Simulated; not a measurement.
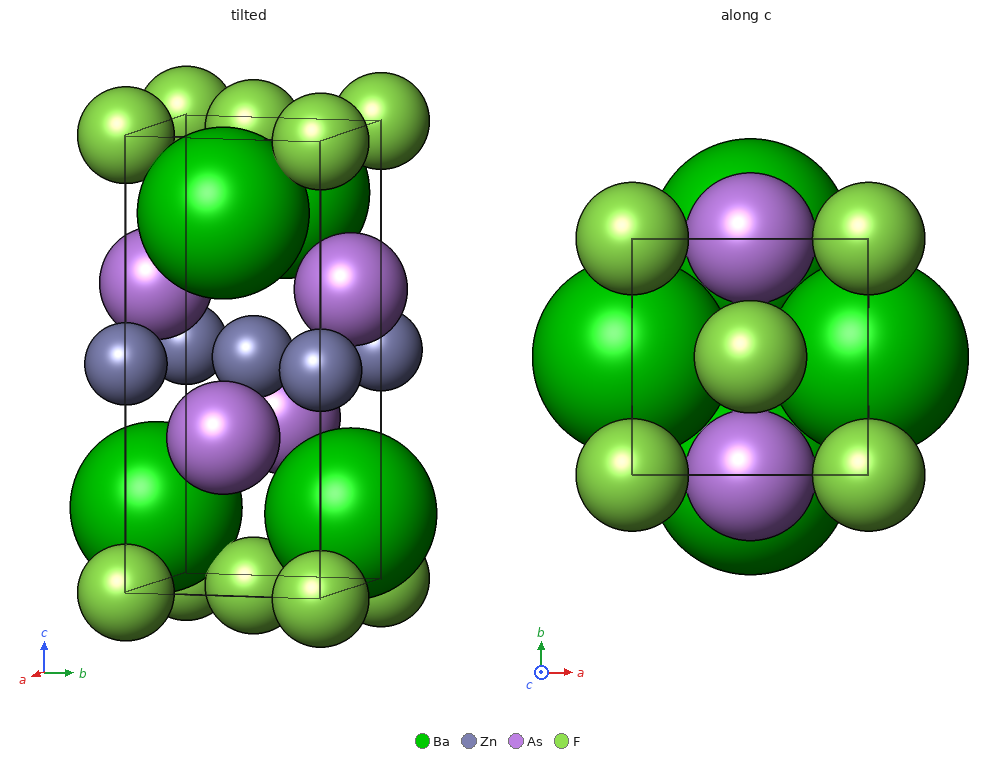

View slightly off an axis and along the c axis, drawn as a space-filling model. The frame is the conventional unit cell; atoms at its boundary are shown with their periodic copies.

BaZnAsF, space group P4/nmm (No. 129), a = 4.235 Å, b = 4.235 Å, c = 9.557 Å, α = 90.00°, β = 90.00°, γ = 90.00°. The model was built from a structure listed in the Materials Project. Earlier steps of the study may have refined or changed the cell and positions. It was run through an electronic-structure code as a DFT input.

This one geometry was computed with an electronic-structure code (DFT, plane waves, PAW) at six levels of theory: PBE with spin-orbit coupling, LDA, PBE0, HSE06, PBE and r2SCAN. It was relaxed beforehand with r2SCAN.

Which level gives the highest pressure at this volume, and what does that say about its equilibrium volume?

Answer. Highest: PBE with spin-orbit coupling (1.5 GPa) and PBE (1.5 GPa), which points to the largest equilibrium volume. Lowest, with the smallest volume: LDA (-4.2 GPa). Levels within 0.5 GPa of each other can't be told apart.

How does the band gap change with the level of theory?

Answer. LDA: a gap of 0.13 eV, direct; PBE with spin-orbit coupling: a gap of 0.16 eV, direct; PBE: a gap of 0.26 eV, direct; r2SCAN: a gap of 0.59 eV, direct; HSE06: a gap of 1.02 eV, direct; PBE0: a gap of 1.67 eV, direct.

Collect the results in a table.

Answer.
| level | cutoff (eV) | k-mesh of the run's cell | gap (eV) | pressure (GPa) |
| --- | --- | --- | --- | --- |
| PBE with spin-orbit coupling | 420 | 6×6×4 | 0.16 | 1.5 |
| LDA | 420 | 6×6×4 | 0.13 | -4.2 |
| PBE0 | 420 | 4×4×2 | 1.67 | 0.5 |
| HSE06 | 420 | 4×4×2 | 1.02 | 0.7 |
| PBE | 420 | 6×6×4 | 0.26 | 1.5 |
| r2SCAN | 500 | 6×6×4 | 0.59 | 0.0 |

Gaps are taken on the k-mesh, the band path or extra points of each run.

Cost: 6 timed runs behind this (inputs of 8 atoms) needed 6 s to 1.8 min of wall time each (median 32 s), on 4 threads of Intel Xeon Platinum 8488C (Sapphire Rapids). Of these: LDA single point, 6 s; PBE band structure, 8.3 s; r2SCAN single point, 9.1 s; HSE06 single point, 81 s; PBE0 single point, 1.8 min. Launch command: `dft run input.yaml --threads 4 --pin off --max-ram 7372MiB --backend cpu --events-out ev --progress --plain --runs-dir out`. Each time covers all that its run computed. The hosts were shared, and the program was a development build.
